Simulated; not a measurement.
Geometry relaxation, with input and output: Zn17CoO18 (part 3 of 3)

Zn17CoO18 (defect cell, 36 atoms in the cell); DFT PBE, scalar-relativistic, plane waves, PAW, spin-polarised; cutoff 420 eV, 2×2×2 k-mesh, Gaussian smearing of 0.01 eV, collinear spins. The structure derives from a Materials Project entry. It belongs to a series of runs on one base structure; here: Co on a Zn site (b), charge +0, atoms relaxed at the host's cell, started again with a moment of 1 μB.

**File populations.tsv, continued**
```
25	O	0_2S	-	0.938363	0.938254
25	O	1_2P	-	2.684448	2.683673
26	O	0_2S	-	0.938406	0.938187
26	O	1_2P	-	2.684293	2.683652
27	O	0_2S	-	0.937309	0.927831
27	O	1_2P	-	2.701575	2.607881
28	O	0_2S	-	0.938990	0.938079
28	O	1_2P	-	2.685317	2.680541
29	O	0_2S	-	0.937325	0.927882
29	O	1_2P	-	2.701702	2.607385
30	O	0_2S	-	0.938992	0.938077
30	O	1_2P	-	2.685347	2.680554
31	O	0_2S	-	0.938297	0.938249
31	O	1_2P	-	2.684055	2.684078
32	O	0_2S	-	0.937320	0.927823
32	O	1_2P	-	2.701634	2.607810
33	O	0_2S	-	0.938316	0.938267
33	O	1_2P	-	2.684036	2.684057
34	O	0_2S	-	0.939021	0.938111
34	O	1_2P	-	2.685305	2.680515
35	O	0_2S	-	0.938275	0.938224
35	O	1_2P	-	2.684109	2.684127
```

**Trajectory as extended XYZ (Å, eV, eV/Å), 2 frames, from step=1 to step=2**
```
36
Lattice="-4.9191 -2.8400 5.2932 4.9191 -2.8400 5.2932 0.0000 5.6801 5.2932" Properties=species:S:1:pos:R:3:forces:R:3 step=1 energy=-71768.63367
Co    0.0016   -1.8910    7.9364   -0.0019  -0.0021   0.0127
Zn   -1.6395    0.9449    7.9433    0.0060   0.0130   0.0090
Zn    3.2795   -1.8931    7.9435   -0.0111  -0.0015  -0.0031
Zn   -3.2794   -1.8936    7.9433    0.0078   0.0068   0.0107
Zn    1.6383    0.9472    7.9427    0.0026  -0.0085   0.0034
Zn    1.6384    0.9484   13.2374    0.0112   0.0020  -0.0086
Zn    0.0007    3.7869    7.9418   -0.0099   0.0014   0.0059
Zn    0.0012   -1.8926   13.2356   -0.0083  -0.0001  -0.0060
Zn   -1.6373    0.9506   13.2375   -0.0069  -0.0113  -0.0012
Zn   -1.6417   -0.9475    5.3000    0.0221   0.0067  -0.0049
Zn    1.6383   -0.9474   10.5851   -0.0075   0.0001  -0.0066
Zn    1.6380   -0.9480    5.2975   -0.0037   0.0061   0.0109
Zn    0.0008   -3.7850   10.5842   -0.0114   0.0017   0.0089
Zn    0.0008    1.8942    5.2959   -0.0013  -0.0137   0.0028
Zn   -0.0006    1.8957   10.5919    0.0091  -0.0013   0.0033
Zn    3.2801    1.8936   10.5902   -0.0151  -0.0049   0.0001
Zn   -1.6364   -0.9467   10.5879   -0.0032  -0.0114  -0.0093
Zn   -3.2806    1.8924   10.5904    0.0076  -0.0055   0.0014
O    -0.0003   -1.8949    9.9388    0.0062   0.0156  -0.0102
O    -1.6385    0.9478    9.9516   -0.0112  -0.0026  -0.0150
O    -1.6392    0.9462    4.6561    0.0006  -0.0071   0.0072
O     1.6405    0.9456    4.6574   -0.0023   0.0092  -0.0058
O     1.6384    0.9477    9.9495    0.0038   0.0021   0.0026
O    -3.2786   -1.8950    4.6570   -0.0061   0.0046  -0.0015
O    -0.0014   -1.8930    4.6546   -0.0033   0.0069   0.0069
O    -0.0009    3.7865    4.6555    0.0090   0.0047  -0.0008
O     3.2777   -1.8935    4.6576    0.0123   0.0015  -0.0087
O    -1.6341   -0.9492    7.3073    0.0068  -0.0147  -0.0048
O    -3.2785    1.8948    7.3004    0.0000  -0.0052   0.0094
O     1.6352   -0.9493    7.3057   -0.0145  -0.0026   0.0011
O    -0.0004    1.8935    2.0076    0.0103   0.0006  -0.0004
O    -0.0005    1.8940    7.3028   -0.0043  -0.0062  -0.0023
O     0.0011   -3.7783    7.3067   -0.0042   0.0126  -0.0006
O    -1.6400   -0.9463    2.0104    0.0015  -0.0019  -0.0026
O     3.2789    1.8947    7.3029    0.0069   0.0082   0.0023
O     1.6402   -0.9460    2.0107    0.0023  -0.0032  -0.0068
36
Lattice="-4.9191 -2.8400 5.2932 4.9191 -2.8400 5.2932 0.0000 5.6801 5.2932" Properties=species:S:1:pos:R:3:forces:R:3 step=2 energy=-71768.63368
Co    0.0016   -1.8910    7.9364   -0.0019  -0.0021   0.0128
Zn   -1.6395    0.9449    7.9433    0.0061   0.0132   0.0091
Zn    3.2795   -1.8931    7.9435   -0.0110  -0.0017  -0.0030
Zn   -3.2794   -1.8936    7.9433    0.0078   0.0066   0.0108
Zn    1.6383    0.9472    7.9427    0.0025  -0.0084   0.0035
Zn    1.6384    0.9484   13.2374    0.0114   0.0021  -0.0085
Zn    0.0007    3.7869    7.9418   -0.0099   0.0014   0.0059
Zn    0.0012   -1.8926   13.2356   -0.0083  -0.0001  -0.0059
Zn   -1.6373    0.9506   13.2375   -0.0071  -0.0112  -0.0011
Zn   -1.6417   -0.9475    5.3000    0.0222   0.0067  -0.0051
Zn    1.6383   -0.9474   10.5851   -0.0074   0.0002  -0.0067
Zn    1.6380   -0.9480    5.2975   -0.0038   0.0060   0.0108
Zn    0.0008   -3.7850   10.5842   -0.0114   0.0015   0.0089
Zn    0.0008    1.8942    5.2959   -0.0013  -0.0137   0.0029
Zn   -0.0006    1.8957   10.5919    0.0091  -0.0012   0.0032
Zn    3.2801    1.8936   10.5902   -0.0151  -0.0049   0.0002
Zn   -1.6364   -0.9467   10.5879   -0.0034  -0.0113  -0.0094
Zn   -3.2806    1.8924   10.5904    0.0076  -0.0054   0.0015
O    -0.0003   -1.8949    9.9388    0.0062   0.0156  -0.0103
O    -1.6385    0.9478    9.9516   -0.0112  -0.0026  -0.0150
O    -1.6392    0.9462    4.6561    0.0006  -0.0071   0.0073
O     1.6405    0.9456    4.6574   -0.0024   0.0092  -0.0057
O     1.6384    0.9477    9.9495    0.0039   0.0021   0.0027
O    -3.2786   -1.8950    4.6570   -0.0061   0.0046  -0.0015
O    -0.0014   -1.8930    4.6546   -0.0033   0.0069   0.0067
O    -0.0009    3.7865    4.6555    0.0090   0.0047  -0.0007
O     3.2777   -1.8935    4.6576    0.0122   0.0014  -0.0087
O    -1.6341   -0.9492    7.3073    0.0069  -0.0148  -0.0048
O    -3.2785    1.8948    7.3004    0.0000  -0.0052   0.0094
O     1.6352   -0.9493    7.3057   -0.0145  -0.0027   0.0011
O    -0.0004    1.8935    2.0076    0.0103   0.0006  -0.0004
O    -0.0005    1.8940    7.3028   -0.0043  -0.0061  -0.0023
O     0.0011   -3.7783    7.3067   -0.0042   0.0126  -0.0006
O    -1.6400   -0.9463    2.0104    0.0016  -0.0020  -0.0026
O     3.2789    1.8947    7.3029    0.0069   0.0082   0.0023
O     1.6402   -0.9460    2.0107    0.0022  -0.0032  -0.0068
```

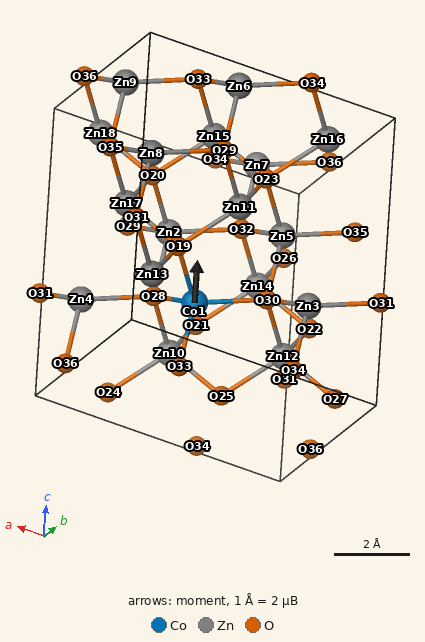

**Figure 1.** Magnetic moments of the sites as black arrows (ball-and-stick view of the cell of the calculation, seen at an oblique angle; atoms are numbered from 1 in the order of the input); small moments hardly show. The run is collinear, so the axis drawn is arbitrary. Site moments: Co1 (2.33 μB); O28, O30, O33 (0.07 μB); O19 (0.06 μB). They are counted near the atoms and needn't add up to the moment of the cell.

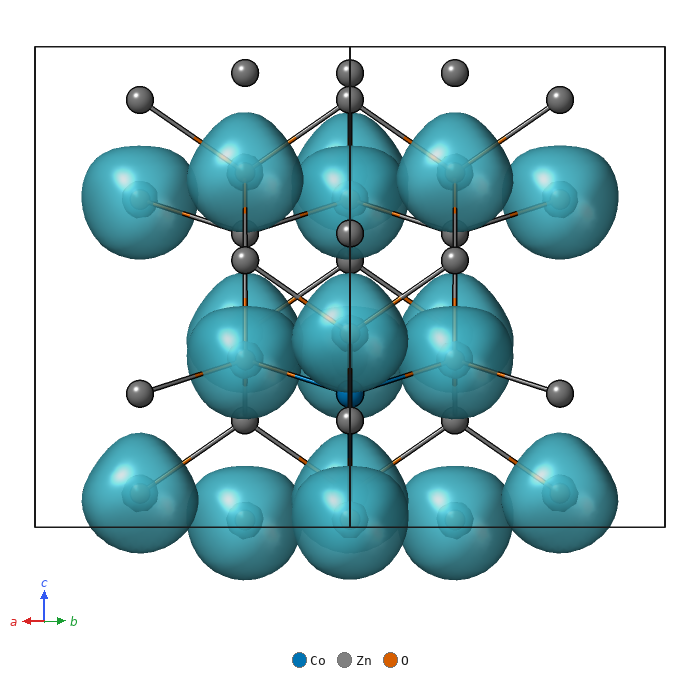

**Figure 2.** Isosurface of the electron localisation function at 0.6 (cyan), seen along [110]. Only the valence region is drawn (cores and ρ < 0.01 e/Å³ removed). Sticks mark near contacts. The outline is the calculation cell. Profiles from the grid: Co–O (1.99 Å): the ELF is about 0.15 at the midpoint. Zn–O (2.00 Å): the ELF is about 0.25 at the midpoint. The fields are those of the smooth PAW valence density.

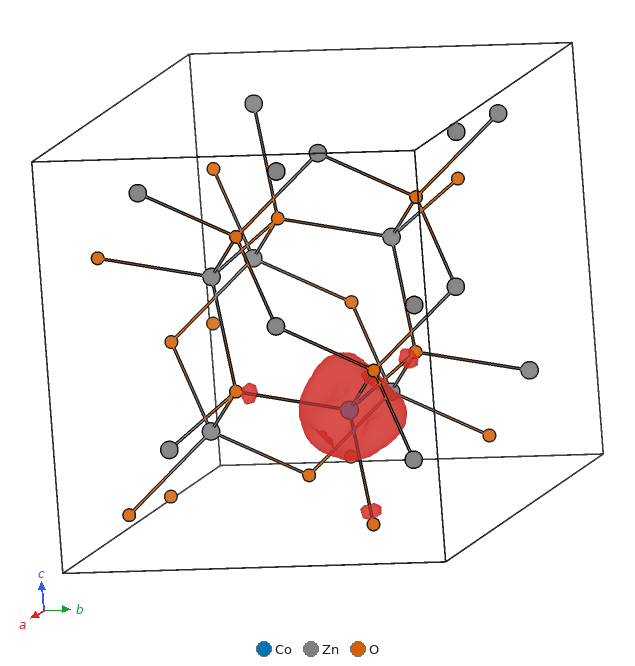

**Figure 3.** Isosurfaces of the spin density at +0.15 (red) and −0.15 e/Å³ (blue), seen slightly off an axis. Sticks mark near contacts. The outline is the calculation cell. The largest spin moments sit on Co: +2.3 μB in one cell of 36 atoms. The cell of the calculation (36 atoms) carries 3.0 μB net. Only one sign reaches the isovalue.

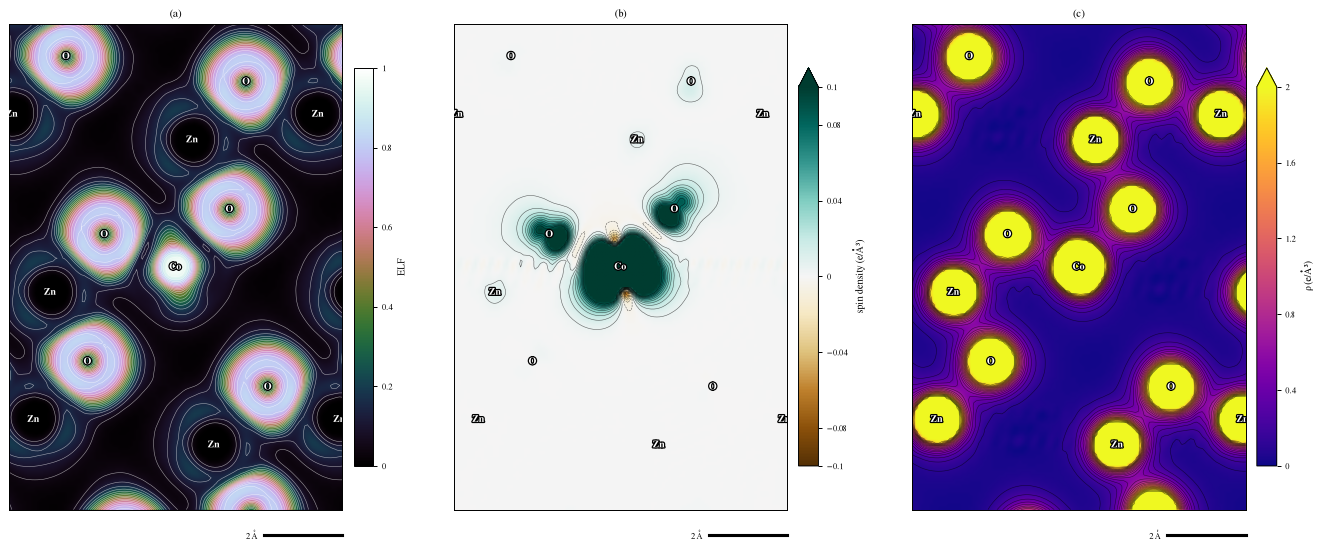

**Figure 4.** (a) electron localisation function; (b) spin density (up minus down); (c) valence charge density (pseudo) on the (011̄) plane of the calculation cell. Co–O (1.99 Å): ρ at the midpoint is about 0.59 e/Å³; the ELF is about 0.15 at the midpoint. Zn–O (2.01 Å): the density is about 0.56 e/Å³ at the midpoint; the ELF is about 0.25 at the midpoint. The density dies away to nearly zero in the voids. The strong features right at Co lie inside the PAW spheres (semicore, d or f shells) and say nothing about bonding. The largest spin moments sit on Co: +2.3 μB in one cell of 36 atoms. The cell of the calculation (36 atoms) carries 3.0 μB net.

The run was set up as follows.

**Input**
```yaml
crystal:
  lattice:
    - [-4.9190861691, -2.8400357239, 5.2932331742]
    - [4.9190861691, -2.8400357239, 5.2932331742]
    - [1.0e-10, 5.6800714478, 5.2932331742]
  atoms:
    - { symbol: Co, position: [0.6105958996, 0.6109148687, 0.2778356719], spin: 1.0 }
    - { symbol: Zn, position: [0.6114130706, 0.278121864, 0.6111242006] }
    - { symbol: Zn, position: [0.2779840779, 0.9446660057, 0.2780301915] }
    - { symbol: Zn, position: [0.9446707769, 0.2780092927, 0.2779630787] }
    - { symbol: Zn, position: [0.2780679586, 0.6111232929, 0.6113559487] }
    - { symbol: Zn, position: [0.6114116104, 0.944486336, 0.944911674] }
    - { symbol: Zn, position: [0.2778204017, 0.2779610573, 0.9445896523] }
    - { symbol: Zn, position: [0.9444380092, 0.9446879193, 0.6113586962] }
    - { symbol: Zn, position: [0.944249367, 0.6114065756, 0.945178314] }
    - { symbol: Zn, position: [0.5562380894, 0.2224882232, 0.2225586517] }
    - { symbol: Zn, position: [0.5556456788, 0.8887054733, 0.5553866656] }
    - { symbol: Zn, position: [0.2227418147, 0.5557325179, 0.2223384119] }
    - { symbol: Zn, position: [0.8885671541, 0.8887274936, 0.222283487] }
    - { symbol: Zn, position: [0.2222642074, 0.2224168846, 0.5558252041] }
    - { symbol: Zn, position: [0.5558202841, 0.5557083967, 0.8895053694] }
    - { symbol: Zn, position: [0.2223798358, 0.8891806959, 0.8891516019] }
    - { symbol: Zn, position: [0.8886531662, 0.5559845943, 0.5556417547] }
    - { symbol: Zn, position: [0.8893125244, 0.2224067933, 0.8890196862] }
    - { symbol: O, position: [0.7371096649, 0.7370565294, 0.4034714652] }
    - { symbol: O, position: [0.7376152187, 0.4045191133, 0.7379240337] }
    - { symbol: O, position: [0.4042964551, 0.0710681944, 0.4042715925] }
    - { symbol: O, position: [0.0710467418, 0.4045521884, 0.4042745366] }
    - { symbol: O, position: [0.4043986678, 0.7374782835, 0.7377825242] }
    - { symbol: O, position: [0.7377252156, 0.0712225725, 0.0708452502] }
    - { symbol: O, position: [0.4043544264, 0.4040653248, 0.0709315279] }
    - { symbol: O, position: [0.0710548349, 0.0708787426, 0.7375898509] }
    - { symbol: O, position: [0.0712695585, 0.7375835549, 0.0710670926] }
    - { symbol: O, position: [0.6819635525, 0.3497725583, 0.3487581253] }
    - { symbol: O, position: [0.6817764237, 0.0152983335, 0.6821251434] }
    - { symbol: O, position: [0.3495558173, 0.6819849574, 0.3486478893] }
    - { symbol: O, position: [0.0153379606, 0.0152645658, 0.3486654416] }
    - { symbol: O, position: [0.3487790405, 0.3486871803, 0.6821862557] }
    - { symbol: O, position: [0.6817385864, 0.6819702559, 0.0166694659] }
    - { symbol: O, position: [0.3488365546, 0.0154332262, 0.0155357996] }
    - { symbol: O, position: [0.0154160217, 0.6819848079, 0.6822615655] }
    - { symbol: O, position: [0.0154157539, 0.3488574006, 0.0155979821] }
  host:
    lattice:
      - [3.2793907794, 0.0, 0.0]
      - [-1.6396953897, 2.8400357239, 0.0]
      - [0.0, 0.0, 5.2932331742]
    atoms:
      - { symbol: Zn, position: [0.6666666667, 0.3333333333, 0.5006044116] }
      - { symbol: Zn, position: [0.3333333333, 0.6666666667, 0.0006044116] }
      - { symbol: O, position: [0.6666666667, 0.3333333333, 0.8797055884] }
      - { symbol: O, position: [0.3333333333, 0.6666666667, 0.3797055884] }
basis:
  ecutwfc: 420
  xc_grid: 2
kpoints:
  mp_grid: { grid: [2, 2, 2], shift: [0.5, 0.5, 0.5] }
hamiltonian:
  xc: pbe
scf:
  occupations: { method: gaussian, width: 0.01 }
output:
  forces: true
  stress: false
  eigenvalues: true
  populations: true
  charged_corrections:
    defect_position: [0.61131258, 0.61131258, 0.27797925]
    epsilon: [[10.5528, 0.0, 0.0], [0.0, 10.5528, 0.0], [0.0, 0.0, 11.5878]]
  write_density: true
  write_potential: true
  elf: true
  volumetric_format: npy
magnetization:
  spin_polarized: true
relax:
  adjacent_minimum: "off"
  f_tol: 0.025
  max_steps: 45
```

Run as:
```bash
dft run input.yaml --threads 4 --pin off --max-ram 10240MiB --backend cpu --events-out ev --progress --plain --runs-dir out
```

**Results in brief**

```tsv
quantity	value
outcome	converged
electrons treated	329
free energy	−71768.6337 eV
Fermi energy	8.452 eV
gap on the k-point mesh	0.44 eV
net moment of the cell	3.00 μB
integrated absolute moment	3.04 μB
final volume	443.69 Å³
largest force (length of the vector) at the end	0.024 eV/Å
hardware	4 threads of Intel Xeon (Granite Rapids), 32 GiB of memory available, shared host
wall time	43 s (CPU time 2.8 min)
peak memory	2.2 GiB
```

**Notes**

Semilocal DFT without U tends to delocalise the d electrons of such compounds and to underestimate the gap.
